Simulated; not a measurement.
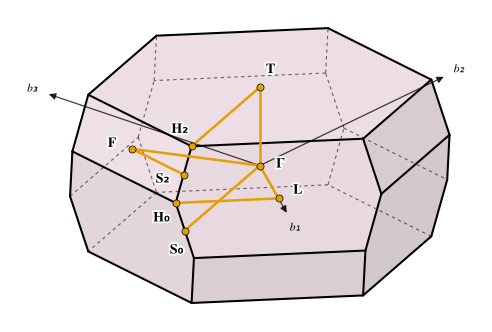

The first Brillouin zone and its special points. Crystal: InGaP2, the input geometry of an electronic-structure calculation (not necessarily at equilibrium). All values are computed from the atomic coordinates in the standard setting (tolerance 0.002 Å).

Space group No. 160, R3m, hexagonal axes; a = 4.055 Å, b = 4.055 Å, c = 19.903 Å, α = 90.00°, β = 90.00°, γ = 120.00°.

Labels and path follow the convention of Hinuma et al. (2017), as computed by seekpath; the arrows show the directions of the reciprocal primitive vectors b₁, b₂, b₃, in which coordinates are given; lengths include the factor 2π.

### List the special points with their coordinates and distances from Γ.

```tsv
point	k₁	k₂	k₃	length of k (1/Å)
Γ	0	0	0	0.000
T	1/2	1/2	1/2	0.474
L	1/2	0	0	0.908
F	1/2	0	1/2	0.949
S₀	0.344	−0.344	0	1.065
S₂	0.656	0	0.344	1.065
H₀	1/2	−0.187	0.187	1.078
H₂	0.813	0.187	1/2	1.078
```

### What is the zone's volume?

(2π)³ over the primitive cell's volume of 94.46 Å³: 2.63 Å⁻³.

The LDA single point behind this (4 atoms in its input) took 8.3 s of wall time on one thread of Arm Neoverse N1. The command was `dft run input.yaml --threads 1 --pin off --max-ram 1536MiB --backend cpu --events-out ev --progress --plain --runs-dir out`. The host was shared, and the program was a development build.
